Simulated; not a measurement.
**BN: a failed or faulty run and its cure**

System: BN (P3m1, 12 atoms in the cell).
Method of run 1: DFT, PBEsol, plane waves, PAW, no spin polarisation.

The structure derives from a Materials Project entry. Some settings of this run were made unusual or wrong on purpose. Text and figures count atoms from 1; the logs count them from 0 in places.

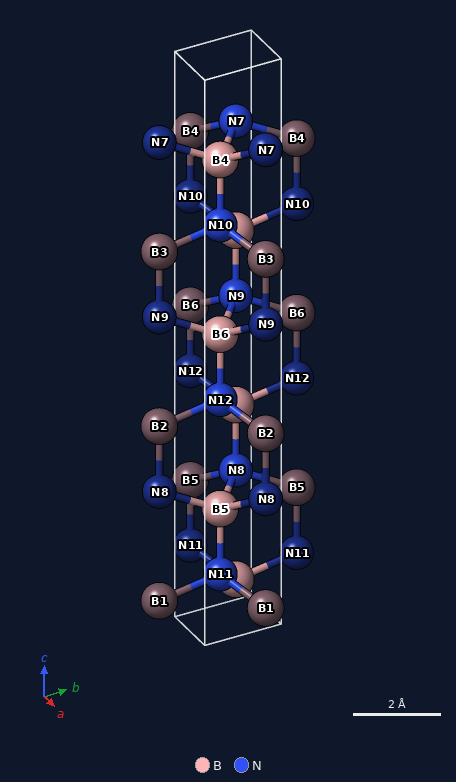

**Figure 1.** The structure as given in the input (ball-and-stick view of the cell of the calculation, set on other vectors, seen slightly off an axis; neighbours outside the cell are drawn fainter; atoms are numbered from 1 in the order of the input).

**Input file, run 1**
```yaml
crystal:
  lattice:
    - [-2.5410113134, 0.0, 0.0]
    - [-1.2705056567, -2.2005803487, 0.0]
    - [0.0, 0.0, 13.6098865131]
  atoms:
    - { symbol: B, position: [0.6666666667, 0.6666666667, 0.0578561724] }
    - { symbol: B, position: [0.6666666667, 0.6666666667, 0.3666975062] }
    - { symbol: B, position: [0.6666666667, 0.6666666667, 0.6755388401] }
    - { symbol: B, position: [0.3333333333, 0.3333333333, 0.829959507] }
    - { symbol: B, position: [0.3333333333, 0.3333333333, 0.2122768393] }
    - { symbol: B, position: [0.3333333333, 0.3333333333, 0.5211181731] }
    - { symbol: "N", position: [0.6666666667, 0.6666666667, 0.8687295975] }
    - { symbol: "N", position: [0.6666666667, 0.6666666667, 0.2510469298] }
    - { symbol: "N", position: [0.6666666667, 0.6666666667, 0.5598882636] }
    - { symbol: "N", position: [0.3333333333, 0.3333333333, 0.7143089306] }
    - { symbol: "N", position: [0.3333333333, 0.3333333333, 0.0966262628] }
    - { symbol: "N", position: [0.3333333333, 0.3333333333, 0.4054675967] }
basis:
  ecutwfc: "120 eV"
kpoints:
  mp_grid: { grid: [10, 10, 2] }
hamiltonian:
  xc: pbesol
scf:
  occupations: { method: gaussian, width: 0.05 }
  max_iter: 50
output:
  forces: true
  eigenvalues: true
  stress: true
```

Launched with:
```bash
dft run input.yaml --threads 2 --pin off --max-ram 5120MiB --backend cpu --events-out ev --progress --plain --runs-dir out
```

Hardware: 2 threads of Intel Xeon (Granite Rapids), 32 GiB of memory available, shared host.

**Output, shortened to warnings, some set-up lines, iterations and results (run 1)**
```
Warning: basis.ecutwfc = 120 eV is below the records' recommended 420 eV, and the density's cutoff is lower with it unless basis.ecutrho_ratio is high enough to keep the records' density cutoff: compare with a run at a higher cutoff
Basis set: ecut = 120 eV, 217 PW (Γ), exchange–correlation on 20×20×100 points (8 copies of the dense FFT grid, shifted against one another)
Symmetry: 6 space group operations
k-points: 28 of 200 (time reversal used)
Initial density: superposition of atomic densities (neutral atoms: chi_scale 0, normalization atom), corrected by the library's trained network
[...]
SCF iter   1: F=—  HF=-3103.644263 eV  |F-HF|=—  |Δ(HF+E_count)|=         —  Δρ=2.90e-1  dr2=4.89e1  ethr=1.77e-3  ⟨swp⟩=5.8  Hψ=4397  notcnv=0  defer=73
SCF iter   2: F=—  HF=-3091.403653 eV  |F-HF|=—  |Δ(HF+E_count)|=    1.22e1  Δρ=1.63e-1  dr2=1.65e1  ethr=1.77e-3  ⟨swp⟩=2.8  Hψ=2080  notcnv=0  defer=196
SCF iter   3: F=—  HF=-3085.741342 eV  |F-HF|=—  |Δ(HF+E_count)|=    5.66e0  Δρ=1.56e-2  dr2=6.14e-1  ethr=1.77e-3  ⟨swp⟩=3.1  Hψ=1790  notcnv=0  defer=196
SCF iter   4: F=—  HF=-3085.665884 eV  |F-HF|=—  |Δ(HF+E_count)|=   7.55e-2  Δρ=5.00e-3  dr2=1.06e-1  ethr=1.28e-3  ⟨swp⟩=2.2  Hψ=1330  notcnv=0  defer=189
SCF iter   5: F=—  HF=-3085.656896 eV  |F-HF|=—  |Δ(HF+E_count)|=   8.99e-3  Δρ=1.89e-3  dr2=4.17e-2  ethr=2.22e-4  ⟨swp⟩=2.1  Hψ=864  notcnv=0  defer=189
[... 6 lines ...]
SCF iter  12: F=—  HF=-3085.657497 eV  |F-HF|=—  |Δ(HF+E_count)|=   1.14e-6  Δρ=1.66e-5  dr2=4.72e-6  ethr=3.27e-8  ⟨swp⟩=1.3  Hψ=835  notcnv=0  defer=165
SCF iter  13: F=—  HF=-3085.657497 eV  |F-HF|=—  |Δ(HF+E_count)|=   3.67e-7  Δρ=1.53e-5  dr2=2.10e-6  ethr=9.83e-9  ⟨swp⟩=1.0  Hψ=827  notcnv=0  defer=165
SCF iter  14: F=—  HF=-3085.657496 eV  |F-HF|=—  |Δ(HF+E_count)|=   3.22e-7  Δρ=5.07e-6  dr2=2.23e-7  ethr=4.37e-9  ⟨swp⟩=1.9  Hψ=958  notcnv=0  defer=165
SCF iter  15: F=-3085.657496 eV  HF=-3085.657496 eV  |F-HF|=2.33e-8  |Δ(HF+E_count)|=   3.51e-8  Δρ=2.40e-6  dr2=2.67e-8  ethr=2.08e-10  ⟨swp⟩=11.4  Hψ=4815  notcnv=0
SCF 1 converged in 15 iterations: F = -3085.657496 eV  dr2 = 2.67e-8
SCF converged after 15 iterations
Free energy (F): -3085.657496 eV
Harris-Foulkes:  -3085.657496 eV  (|F-HF|=2.33e-8)
Internal energy: -3085.654623 eV  (E = F + TS)
E sigma→0 (E₀):  -3085.656060 eV
Entropy (-TS):   -0.002873 eV (-0.239 meV/atom)
Fermi energy:    14.324338 eV
--- Per-component energies (eV) ---
  E_band       = 131.510783
  E_kinetic    = 1096.826925
  E_local      = -1285.516052  (includes V_loc(G=0)·N_el)
  E_nonlocal   = 243.379052
  E_hartree    = 440.557420
  E_xc         = -588.677409
  E_vxc        = -737.259350  (∫ρ·V_xc dr)
  E_paw        = -1130.870626  (= ΣΔE_a)
  E_vpaw       = -67.087366  (= ΣTr[D̂ρ^β])
  E_aug_tail   = 0.053442  (compensation charges beyond the density's cutoff)
  E_ewald      = -1861.664234
  E_core_change = 0.256859  (= ΣΔE_core)
  E_smearing   = -0.002873  (= −TS)
  E_closure    = -0.000000  (closes the sum)
  Σ components = -3085.657496   (vs F -3085.657496, Δ=0.00e0)
--- Forces (eV/Å), atoms counted from 1 ---
  atom   1  B     -0.00000000     0.00000000    -0.78156041
  atom   2  B     -0.00000000     0.00000000     0.79010849
  atom   3  B      0.00000000     0.00000000     0.80685415
  atom   4  B     -0.00000000    -0.00000000     2.73642003
  atom   5  B     -0.00000000    -0.00000000     0.96960511
  atom   6  B      0.00000000    -0.00000000     0.75427953
  atom   7  N      0.00000000    -0.00000000     1.15736144
  atom   8  N      0.00000000    -0.00000000    -0.73514163
  atom   9  N      0.00000000    -0.00000000    -0.72716459
  atom  10  N      0.00000000     0.00000000    -0.68335385
  atom  11  N     -0.00000000     0.00000000    -3.52122211
  atom  12  N      0.00000000     0.00000000    -0.76754202
  max |Σ_I F_I| component: 1.36e-3 eV/Å
--- Stress (GPa, compression-positive) ---
       28.325223       0.000000       0.000000
        0.000000      28.325223       0.000000
       -0.000000       0.000000      17.243727
  P = ⅓ Tr σ = 24.6314 GPa (246.314 kbar)
```

What should be changed in this input?

Answer. This input holds a deliberate fault: a cutoff far too low (`basis.ecutwfc`). The plane-wave basis is far from complete, so energies, forces and above all the stress are wrong. The run converged all the same; its numbers are those of the faulty input and shouldn't be used. Warnings of the run: the cutoff is below the recommended one.

A run of the same system that converges differs from this input as follows (lines with − go, lines with + come):
```diff
-  ecutwfc: "120 eV"
+  ecutwfc: 420
-  max_iter: 50
```

**Output, shortened to warnings, some set-up lines, iterations and results (run 2)**
```
Basis set: ecut = 420 eV, 1515 PW (Γ), exchange–correlation on 36×36×192 points (8 copies of the dense FFT grid, shifted against one another)
Symmetry: 6 space group operations
k-points: 28 of 200 (time reversal used)
Initial density: superposition of atomic densities (neutral atoms: chi_scale 0, normalization atom), corrected by the library's trained network
[...]
SCF iter   1: F=—  HF=-3200.137919 eV  |F-HF|=—  |Δ(HF+E_count)|=         —  Δρ=2.98e-2  dr2=1.38e0  ethr=1.77e-3  ⟨swp⟩=6.0  Hψ=4528  notcnv=0  defer=81
SCF iter   2: F=—  HF=-3199.998148 eV  |F-HF|=—  |Δ(HF+E_count)|=   1.40e-1  Δρ=4.78e-3  dr2=5.85e-2  ethr=1.77e-3  ⟨swp⟩=2.0  Hψ=1397  notcnv=0  defer=170
SCF iter   3: F=—  HF=-3199.987639 eV  |F-HF|=—  |Δ(HF+E_count)|=   1.05e-2  Δρ=2.78e-3  dr2=2.69e-2  ethr=1.22e-4  ⟨swp⟩=2.8  Hψ=1402  notcnv=0  defer=65
SCF iter   4: F=—  HF=-3199.984304 eV  |F-HF|=—  |Δ(HF+E_count)|=   3.34e-3  Δρ=1.35e-3  dr2=2.81e-3  ethr=5.60e-5  ⟨swp⟩=1.4  Hψ=857  notcnv=0  defer=65
SCF iter   5: F=—  HF=-3199.983816 eV  |F-HF|=—  |Δ(HF+E_count)|=   4.88e-4  Δρ=4.20e-4  dr2=3.59e-4  ethr=5.84e-6  ⟨swp⟩=2.4  Hψ=1308  notcnv=0  defer=65
SCF iter   6: F=—  HF=-3199.983768 eV  |F-HF|=—  |Δ(HF+E_count)|=   4.76e-5  Δρ=1.71e-4  dr2=3.34e-5  ethr=7.49e-7  ⟨swp⟩=2.2  Hψ=1171  notcnv=0  defer=65
SCF iter   7: F=—  HF=-3199.983746 eV  |F-HF|=—  |Δ(HF+E_count)|=   2.23e-5  Δρ=3.87e-5  dr2=1.53e-6  ethr=6.95e-8  ⟨swp⟩=2.2  Hψ=1275  notcnv=0  defer=65
SCF iter   8: F=-3199.983746 eV  HF=-3199.983746 eV  |F-HF|=6.83e-8  |Δ(HF+E_count)|=   2.43e-7  Δρ=1.05e-5  dr2=9.00e-8  ethr=2.08e-10  ⟨swp⟩=11.8  Hψ=4762  notcnv=0
SCF 1 converged in 8 iterations: F = -3199.983746 eV  dr2 = 9.00e-8
SCF converged after 8 iterations
Free energy (F): -3199.983746 eV
Harris-Foulkes:  -3199.983746 eV  (|F-HF|=6.83e-8)
Internal energy: -3199.983746 eV  (E = F + TS)
E sigma→0 (E₀):  -3199.983746 eV
Fermi energy:    12.211868 eV
--- Per-component energies (eV) ---
  E_band       = 104.160711
  E_kinetic    = 1100.809147
  E_local      = -1560.415828  (includes V_loc(G=0)·N_el)
  E_nonlocal   = 340.546260
  E_hartree    = 523.813355
  E_xc         = -552.834733
  E_vxc        = -689.930710  (∫ρ·V_xc dr)
  E_paw        = -1190.495159  (= ΣΔE_a)
  E_vpaw       = -134.473734  (= ΣTr[D̂ρ^β])
  E_aug_tail   = 0.000588  (compensation charges beyond the density's cutoff)
  E_ewald      = -1861.664234
  E_core_change = 0.256859  (= ΣΔE_core)
  E_smearing   = -0.000000  (= −TS)
  E_closure    = -0.000000  (closes the sum)
  Σ components = -3199.983746   (vs F -3199.983746, Δ=0.00e0)
--- Forces (eV/Å), atoms counted from 1 ---
  atom   1  B      0.00000000     0.00000000    -0.51799069
  atom   2  B     -0.00000000     0.00000000     0.61289232
  atom   3  B      0.00000000     0.00000000     0.73718240
  atom   4  B      0.00000000    -0.00000000     3.11654824
  atom   5  B      0.00000000    -0.00000000     0.77994670
  atom   6  B      0.00000000    -0.00000000     0.61311656
  atom   7  N      0.00000000    -0.00000000    -0.02755858
  atom   8  N      0.00000000    -0.00000000    -0.62869899
  atom   9  N      0.00000000    -0.00000000    -0.61661334
  atom  10  N      0.00000000     0.00000000    -0.87227043
  atom  11  N      0.00000000     0.00000000    -2.59030245
  atom  12  N      0.00000000     0.00000000    -0.60633080
  max |Σ_I F_I| component: 7.91e-5 eV/Å
--- Stress (GPa, compression-positive) ---
       -1.447576       0.000000       0.000000
        0.000000      -1.447576       0.000000
        0.000000       0.000000     -16.195960
  P = ⅓ Tr σ = -6.3637 GPa (-63.637 kbar)
```

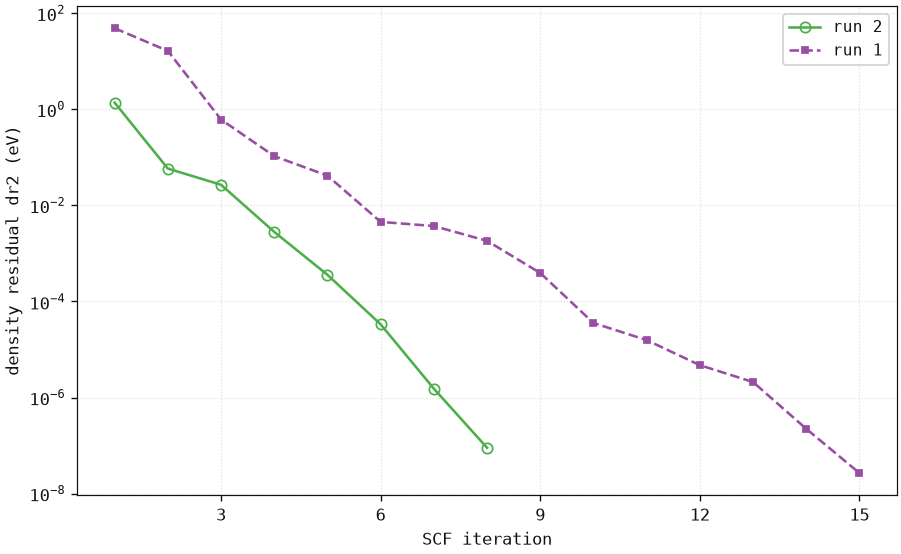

**Figure 2.** Convergence of the two runs: density residual dr2 against the SCF iteration. Run 2 takes 8 iterations in all, and run 1 takes 15.

**The two runs side by side**

```csv
quantity,run 1,run 2
outcome,converged,converged
free energy per atom (eV),−257.1381,−266.6653
gap on the mesh (eV),0.00,1.26
pressure (GPa),24.63,−6.36
largest force (eV/Å),3.521,3.117
SCF iterations,15,8
irreducible k-points,28,28
plane waves at Γ,217,1515
wall time (shared host),0.83 s,1.7 s
```

The free energy of run 2 is 9527.2 meV per atom lower, which comes mainly from the change of cutoff or grids; a solver setting shouldn't move a converged energy. A gap of 1.26 eV opens on the mesh, where run 1 has none. The pressure goes from 24.63 to −6.36 GPa. The largest force goes from 3.521 to 3.117 eV/Å. More plane waves can only lower the energy of a fixed Hamiltonian, so the higher cutoff gives the lower value. The SCF takes 8 iterations against 15. The plane waves at Γ go from 217 to 1515.
